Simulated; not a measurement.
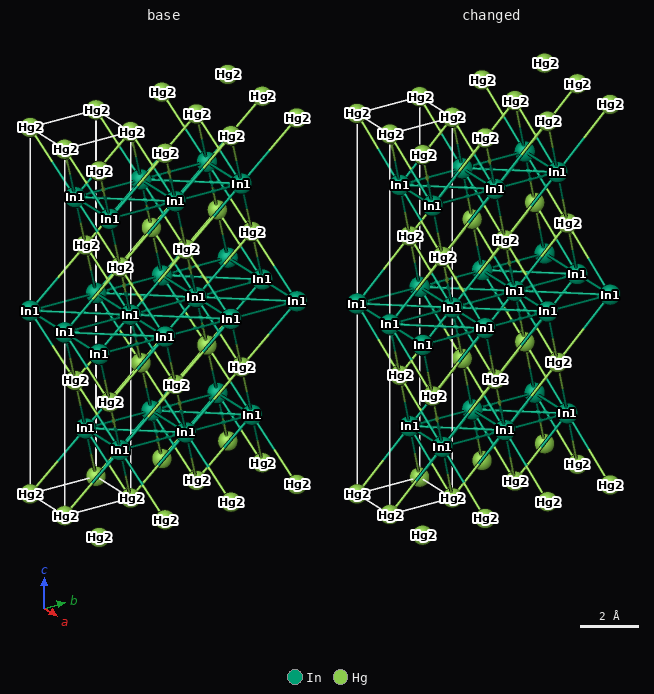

Left: a symmetric starting cell of InHg. Right: the same structure after one change, at the same scale. A ball-and-stick model of the conventional cell (3 times the calculation's cell), repeated 2 × 3 × 1 with one cell outlined, seen slightly off an axis. Lengths and directions refer to the drawn axes.

Method: DFT PBE, scalar-relativistic, plane waves, PAW. (plane-wave cutoff 420 eV; k-point mesh 15 × 15 × 15; occupations gaussian; smearing width 0.1 eV; no spin polarisation)

Q: What distinguishes the right structure from the left one?

A: The cell is strained by +3.8 % along c and −5.2 % across it (volume −6.6 %), the atoms keeping their fractional coordinates. No relaxation follows. The starting cell wasn't computed here and needn't be at equilibrium, so the pressure needn't be due to the change alone.

Q: What does the change do?

A: Some distances before and after: In–In 3.572 → 3.388 Å, Hg–In 3.012 → 3.003 Å. The space group stays R-3m (No. 166). The pressure is 8.6 GPa (not all of it need come from the change, since the unchanged cell can be under pressure at this level too). The principal stresses (compression positive) are 8.9 GPa along c and 8.4 GPa across it. All forces vanish by symmetry.

Time and hardware: the PBE single point behind this (2 atoms in its input) took 26 s of wall time on one thread (processor not recorded). Command: `dft run input.yaml --threads 1 --pin off --max-ram 1331MiB --backend cpu --events-out ev --progress --plain --runs-dir out`. The program was a development build.
